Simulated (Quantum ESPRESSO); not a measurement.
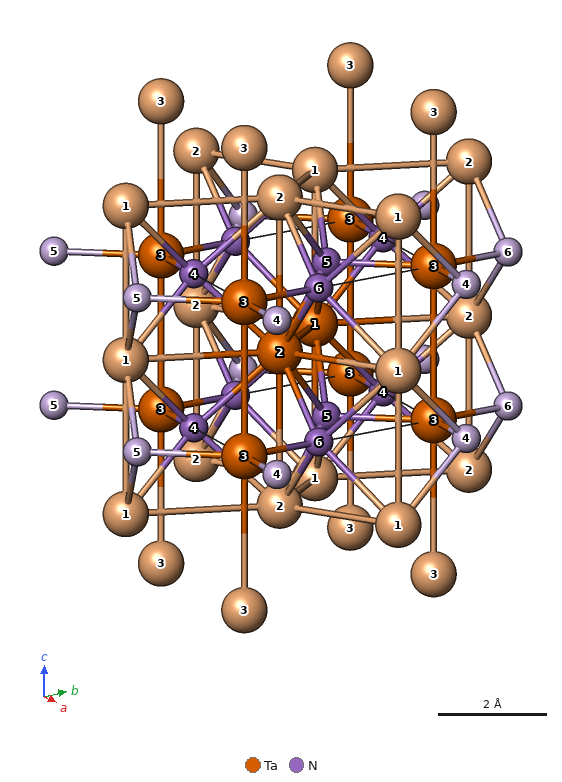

Fig. 1: The input geometry (ball-and-stick view of the cell of the calculation, seen slightly off an axis; neighbours outside the cell are drawn fainter; atoms are numbered from 1 in the order of the input). An atom can appear more than once, as a periodic image.

## Single-point calculation of TaN (part 1 of 2)

- system: TaN (P-62m, 6 atoms in the cell)
- method: Kohn-Sham DFT of a periodic cell, LDA, DFT+U, GBRV 1.5 LDA, no spin polarisation (Quantum ESPRESSO 7.5)

The structure derives from an entry of the Crystallography Open Database.

Input file
```
&CONTROL
  calculation = 'scf'
  prefix = 'pwscf'
  outdir = './tmp'
  pseudo_dir = './pseudo'
  tprnfor = .true.
  disk_io = 'nowf'
/
&SYSTEM
  ibrav = 0
  nat = 6
  ntyp = 2
  ecutwfc = 56
  ecutrho = 448
  nbnd = 40
  occupations = 'smearing'
  smearing = 'gaussian'
  degauss = 0.00367493
  nosym = .true.
  starting_ns_eigenvalue(1,1,1) = 0
  starting_ns_eigenvalue(2,1,1) = 0
  starting_ns_eigenvalue(3,1,1) = 0
  starting_ns_eigenvalue(4,1,1) = 0
  starting_ns_eigenvalue(5,1,1) = 1
/
&ELECTRONS
  conv_thr = 1.5d-06
  electron_maxstep = 100
  mixing_beta = 0.7
  mixing_ndim = 20
/
ATOMIC_SPECIES
Ta   180.9479 ta_lda_v1.uspp.F.UPF
N     14.0070 n_lda_v1.2.uspp.F.UPF
CELL_PARAMETERS angstrom
   5.1960001500    0.0000000000    0.0000000000
  -2.5980000800    4.4998681300    0.0000000000
   0.0000000000    0.0000000000    2.9109996000
ATOMIC_POSITIONS crystal
Ta     0.3333333333    0.6666666667    0.5000000000
Ta     0.6666666667    0.3333333333    0.5000000000
Ta     0.0000000000    0.0000000000    0.0000000000
N      0.3928500000    0.0000000000    0.0000000000
N      0.6071500000    0.6071500000    0.0000000000
N      0.0000000000    0.3928500000    0.0000000000
K_POINTS automatic
3 3 4 0 0 0
HUBBARD {ortho-atomic}
U Ta-5d 4.0
```

Machine: 2 threads of Intel Xeon (Granite Rapids), 128 GiB of memory available, shared host.

Launch command:
```bash
OMP_NUM_THREADS=1 mpirun -n 2 pw.x -nk 2 -in pw.in > pw.out
```

Log
```
This program is part of the open-source Quantum ESPRESSO suite
     for quantum simulation of materials; please cite
         "P. Giannozzi et al., J. Phys.:Condens. Matter 21 395502 (2009);
         "P. Giannozzi et al., J. Phys.:Condens. Matter 29 465901 (2017);
         "P. Giannozzi et al., J. Chem. Phys. 152 154105 (2020);
          URL
     in publications or presentations arising from this work. More details at

     K-points division:     npool     =       2
     Subspace diagonalization in iterative solution of the eigenvalue problem:
     a serial algorithm will be used

     G-vector sticks info
     --------------------
     sticks:   dense  smooth     PW     G-vecs:    dense   smooth      PW
     Sum        2989    1495    439                73537    25989    4293

     Using Slab Decomposition

     bravais-lattice index     =            0
     lattice parameter (alat)  =       9.8190  a.u.
     unit-cell volume          =     459.3119 (a.u.)^3
     number of atoms/cell      =            6
     number of atomic types    =            2
     number of electrons       =        54.00
     number of Kohn-Sham states=           40
     kinetic-energy cutoff     =      56.0000  Ry
     charge density cutoff     =     448.0000  Ry
     scf convergence threshold =      1.5E-06
     mixing beta               =       0.7000
     number of iterations used =           20  plain     mixing
     Exchange-correlation= SLA  PZ   NOGX NOGC
                           (   1   1   0   0   0   0   0)
     Hubbard projectors: ortho-atomic
     Hubbard parameters of DFT+U (Dudarev formulation) in eV:
     U(Ta-5d) =  4.0000

     Internal variables: lda_plus_u =T, lda_plus_u_kind = 0

     Internal variables: orbital_resolved =F, hub_pot_fix =F, apply_U = F

     celldm(1)=   9.819017  celldm(2)=   0.000000  celldm(3)=   0.000000
     celldm(4)=   0.000000  celldm(5)=   0.000000  celldm(6)=   0.000000

     crystal axes: (cart. coord. in units of alat)
               a(1) = (   1.000000   0.000000   0.000000 )
               a(2) = (  -0.500000   0.866025   0.000000 )
               a(3) = (   0.000000   0.000000   0.560239 )

     reciprocal axes: (cart. coord. in units 2 pi/alat)
               b(1) = (  1.000000  0.577350 -0.000000 )
               b(2) = (  0.000000  1.154701  0.000000 )
               b(3) = (  0.000000 -0.000000  1.784954 )

     PseudoPot. # 1 for Ta read from file:
     ta_lda_v1.uspp.F.UPF
     Pseudo is Ultrasoft + core correction, Zval = 13.0
     Generated by new atomic code, or converted to UPF format
     Using radial grid of  921 points,  7 beta functions with:
                l(1) =   0
                l(2) =   0
                l(3) =   1
                l(4) =   1
                l(5) =   2
                l(6) =   2
                l(7) =   3
     Q(r) pseudized with  6 coefficients,  rinner =    1.300   1.300   1.300
                                                       1.300   1.300   1.300
                                                       1.300

     PseudoPot. # 2 for N  read from file:
     n_lda_v1.2.uspp.F.UPF
     Pseudo is Ultrasoft + core correction, Zval =  5.0
     Generated by new atomic code, or converted to UPF format
     Using radial grid of  729 points,  4 beta functions with:
                l(1) =   0
                l(2) =   0
                l(3) =   1
                l(4) =   1
     Q(r) pseudized with  8 coefficients,  rinner =    0.900   0.900   0.900

     atomic species   valence    mass     pseudopotential
     Ta               13.00   180.94790     Ta( 1.00)
     N                 5.00    14.00700     N ( 1.00)

     No symmetry found

   Cartesian axes

     site n.     atom                  positions (alat units)
         1        Ta     tau(   1) = (  -0.0000000   0.5773503   0.2801193  )
         2        Ta     tau(   2) = (   0.5000000   0.2886751   0.2801193  )
         3        Ta     tau(   3) = (   0.0000000   0.0000000   0.0000000  )
         4        N      tau(   4) = (   0.3928500   0.0000000   0.0000000  )
         5        N      tau(   5) = (   0.3035750   0.5258073   0.0000000  )
         6        N      tau(   6) = (  -0.1964250   0.3402181   0.0000000  )

     number of k points=    19  Gaussian smearing, width (Ry)=  0.0037
                       cart. coord. in units 2pi/alat
        k(    1) = (   0.0000000   0.0000000   0.0000000), wk =   0.0555556
        k(    2) = (   0.0000000   0.0000000   0.4462385), wk =   0.1111111
        k(    3) = (   0.0000000   0.0000000  -0.8924770), wk =   0.0555556
        k(    4) = (   0.0000000   0.3849002   0.0000000), wk =   0.1111111
        k(    5) = (   0.0000000   0.3849002   0.4462385), wk =   0.1111111
        k(    6) = (   0.0000000   0.3849002  -0.8924770), wk =   0.1111111
        k(    7) = (   0.0000000   0.3849002  -0.4462385), wk =   0.1111111
        k(    8) = (   0.3333333   0.1924501   0.0000000), wk =   0.1111111
        k(    9) = (   0.3333333   0.1924501   0.4462385), wk =   0.1111111
        k(   10) = (   0.3333333   0.1924501  -0.8924770), wk =   0.1111111
        k(   11) = (   0.3333333   0.1924501  -0.4462385), wk =   0.1111111
        k(   12) = (   0.3333333   0.5773503   0.0000000), wk =   0.1111111
        k(   13) = (   0.3333333   0.5773503   0.4462385), wk =   0.1111111
        k(   14) = (   0.3333333   0.5773503  -0.8924770), wk =   0.1111111
        k(   15) = (   0.3333333   0.5773503  -0.4462385), wk =   0.1111111
        k(   16) = (   0.3333333  -0.1924501   0.0000000), wk =   0.1111111
        k(   17) = (   0.3333333  -0.1924501   0.4462385), wk =   0.1111111
        k(   18) = (   0.3333333  -0.1924501  -0.8924770), wk =   0.1111111
        k(   19) = (   0.3333333  -0.1924501  -0.4462385), wk =   0.1111111

     Dense  grid:    73537 G-vectors     FFT dimensions: (  72,  72,  40)

     Smooth grid:    25989 G-vectors     FFT dimensions: (  48,  48,  27)

     Initial potential from superposition of free atoms

     starting charge      53.9973, renormalised to      54.0000

     negative rho (up, down):  2.790E-01 0.000E+00

     STARTING HUBBARD OCCUPATIONS:

     =================== HUBBARD OCCUPATIONS ===================
     ------------------------ ATOM    1 ------------------------
     Tr[ns(  1)] =   3.00000
     eigenvalues:
       0.300  0.300  0.300  0.300  0.300
     eigenvectors (columns):
       1.000  0.000  0.000  0.000  0.000
       0.000  1.000  0.000  0.000  0.000
       0.000  0.000  1.000  0.000  0.000
       0.000  0.000  0.000  1.000  0.000
       0.000  0.000  0.000  0.000  1.000
     occupation matrix ns (before diag.):
       0.300  0.000  0.000  0.000  0.000
       0.000  0.300  0.000  0.000  0.000
       0.000  0.000  0.300  0.000  0.000
       0.000  0.000  0.000  0.300  0.000
       0.000  0.000  0.000  0.000  0.300
     ------------------------ ATOM    2 ------------------------
     Tr[ns(  2)] =   3.00000
     eigenvalues:
       0.300  0.300  0.300  0.300  0.300
     eigenvectors (columns):
       1.000  0.000  0.000  0.000  0.000
       0.000  1.000  0.000  0.000  0.000
       0.000  0.000  1.000  0.000  0.000
       0.000  0.000  0.000  1.000  0.000
       0.000  0.000  0.000  0.000  1.000
     occupation matrix ns (before diag.):
       0.300  0.000  0.000  0.000  0.000
       0.000  0.300  0.000  0.000  0.000
       0.000  0.000  0.300  0.000  0.000
       0.000  0.000  0.000  0.300  0.000
       0.000  0.000  0.000  0.000  0.300
     ------------------------ ATOM    3 ------------------------
     Tr[ns(  3)] =   3.00000
     eigenvalues:
       0.300  0.300  0.300  0.300  0.300
     eigenvectors (columns):
       1.000  0.000  0.000  0.000  0.000
       0.000  1.000  0.000  0.000  0.000
       0.000  0.000  1.000  0.000  0.000
       0.000  0.000  0.000  1.000  0.000
       0.000  0.000  0.000  0.000  1.000
     occupation matrix ns (before diag.):
       0.300  0.000  0.000  0.000  0.000
       0.000  0.300  0.000  0.000  0.000
       0.000  0.000  0.300  0.000  0.000
       0.000  0.000  0.000  0.300  0.000
       0.000  0.000  0.000  0.000  0.300

     Number of occupied Hubbard levels =    9.0000

     Atomic wfc used for Hubbard projectors are orthogonalized

     Starting wfcs are   51 randomized atomic wfcs

     Self-consistent Calculation

     iteration #  1     ecut=    56.00 Ry     beta= 0.70
     Davidson diagonalization with overlap
     ethr =  1.00E-02,  avg # of iterations =  2.0

     =================== HUBBARD OCCUPATIONS ===================
     ------------------------ ATOM    1 ------------------------
     Tr[ns(  1)] =   2.74727
     eigenvalues:
       0.212  0.212  0.292  0.292  0.365
     eigenvectors (columns):
      -0.000  0.000 -0.000  0.000  1.000
      -0.674 -0.739 -0.000 -0.000  0.000
       0.739 -0.674  0.000  0.000  0.000
      -0.000  0.000  0.587  0.810 -0.000
      -0.000  0.000  0.810 -0.587  0.000
     occupation matrix ns (before diag.):
       0.365  0.000  0.000 -0.000  0.000
       0.000  0.212  0.000 -0.000  0.000
       0.000  0.000  0.212  0.000  0.000
      -0.000 -0.000  0.000  0.292 -0.000
       0.000  0.000  0.000 -0.000  0.292
     ------------------------ ATOM    2 ------------------------
     Tr[ns(  2)] =   2.74731
     eigenvalues:
       0.212  0.212  0.292  0.292  0.365
     eigenvectors (columns):
      -0.000 -0.000  0.000 -0.000 -1.000
      -0.797 -0.604 -0.000  0.000  0.000
      -0.604  0.797  0.000 -0.000  0.000
      -0.000  0.000  0.700  0.714  0.000
      -0.000 -0.000  0.714 -0.700  0.000
     occupation matrix ns (before diag.):
       0.365 -0.000 -0.000 -0.000 -0.000
      -0.000  0.212 -0.000 -0.000 -0.000
      -0.000 -0.000  0.212 -0.000  0.000
      -0.000 -0.000 -0.000  0.292 -0.000
      -0.000 -0.000  0.000 -0.000  0.292
     ------------------------ ATOM    3 ------------------------
     Tr[ns(  3)] =   2.99368
     eigenvalues:
       0.251  0.251  0.313  0.313  0.368
     eigenvectors (columns):
      -0.000 -0.000 -0.000 -0.000  1.000
      -0.000 -0.000 -0.886 -0.463 -0.000
      -0.000 -0.000  0.463 -0.886 -0.000
      -0.834 -0.551 -0.000  0.000 -0.000
      -0.551  0.834  0.000 -0.000 -0.000
     occupation matrix ns (before diag.):
       0.368 -0.000 -0.000 -0.000 -0.000
      -0.000  0.313  0.000 -0.000 -0.000
      -0.000  0.000  0.313 -0.000  0.000
      -0.000 -0.000 -0.000  0.251 -0.000
      -0.000 -0.000  0.000 -0.000  0.251

     Number of occupied Hubbard levels =    8.4883

     WARNING!!! Modifying starting ns matrices according to input values

     =================== HUBBARD OCCUPATIONS ===================
     ------------------------ ATOM    1 ------------------------
     Tr[ns(  1)] =   2.00000
     eigenvalues:
      -0.000 -0.000  0.000  0.000  1.000
     eigenvectors (columns):
      -0.000  0.000  0.000  0.000  1.000
      -0.000 -0.319 -0.894  0.314  0.000
      -0.000  0.638 -0.447 -0.627  0.000
      -0.000  0.701 -0.000  0.713 -0.000
       1.000  0.000 -0.000  0.000  0.000
     occupation matrix ns (before diag.):
       1.000  0.000  0.000 -0.000  0.000
       0.000  0.000  0.000 -0.000  0.000
       0.000  0.000  0.000 -0.000  0.000
      -0.000 -0.000 -0.000  0.000 -0.000
       0.000  0.000  0.000 -0.000  0.000
     ------------------------ ATOM    2 ------------------------
     Tr[ns(  2)] =   2.00000
     eigenvalues:
      -0.000 -0.000  0.000  0.000  1.000
     eigenvectors (columns):
       0.000 -0.000  0.000 -0.000 -1.000
       0.180 -0.967 -0.018 -0.180  0.000
      -0.000 -0.018  1.000 -0.000  0.000
       0.707 -0.000  0.000  0.707  0.000
       0.684  0.255  0.005 -0.684  0.000
     occupation matrix ns (before diag.):
       1.000 -0.000 -0.000 -0.000 -0.000
      -0.000  0.000  0.000  0.000  0.000
      -0.000  0.000  0.000  0.000  0.000
      -0.000  0.000  0.000  0.000  0.000
      -0.000  0.000  0.000  0.000  0.000
     ------------------------ ATOM    3 ------------------------
     Tr[ns(  3)] =   2.00000
     eigenvalues:
      -0.000 -0.000  0.000  0.000  1.000
     eigenvectors (columns):
       0.000 -0.000  0.000  0.000 -1.000
       1.000 -0.000 -0.000 -0.000  0.000
      -0.000 -0.000  1.000 -0.000  0.000
      -0.000 -1.000 -0.000  0.000  0.000
       0.000  0.000  0.000  1.000  0.000
     occupation matrix ns (before diag.):
       1.000 -0.000 -0.000 -0.000 -0.000
      -0.000  0.000  0.000  0.000  0.000
      -0.000  0.000  0.000  0.000  0.000
      -0.000  0.000  0.000  0.000  0.000
      -0.000  0.000  0.000  0.000  0.000

     Number of occupied Hubbard levels =    6.0000

     negative rho (up, down):  2.897E-01 0.000E+00

     total energy              =    -485.49529754 Ry
     estimated scf accuracy    <       2.06532293 Ry

     iteration #  2     ecut=    56.00 Ry     beta= 0.70
     Davidson diagonalization with overlap
     ethr =  3.82E-03,  avg # of iterations =  2.7

     negative rho (up, down):  2.926E-01 0.000E+00

     total energy              =    -485.01502816 Ry
     estimated scf accuracy    <       4.03362571 Ry

     iteration #  3     ecut=    56.00 Ry     beta= 0.70
     Davidson diagonalization with overlap
     ethr =  3.82E-03,  avg # of iterations =  2.0

     negative rho (up, down):  2.922E-01 0.000E+00

     total energy              =    -485.51880459 Ry
     estimated scf accuracy    <       0.22756703 Ry

     iteration #  4     ecut=    56.00 Ry     beta= 0.70
     Davidson diagonalization with overlap
     ethr =  4.21E-04,  avg # of iterations =  1.1

     negative rho (up, down):  2.935E-01 0.000E+00

     total energy              =    -485.73881184 Ry
     estimated scf accuracy    <       0.27774342 Ry
```

The LDA+U single point behind this (6 atoms in its input) needed 23 s of wall time on 2 MPI ranks of Intel Xeon 6975P-C (Granite Rapids). The machine was shared with other jobs.
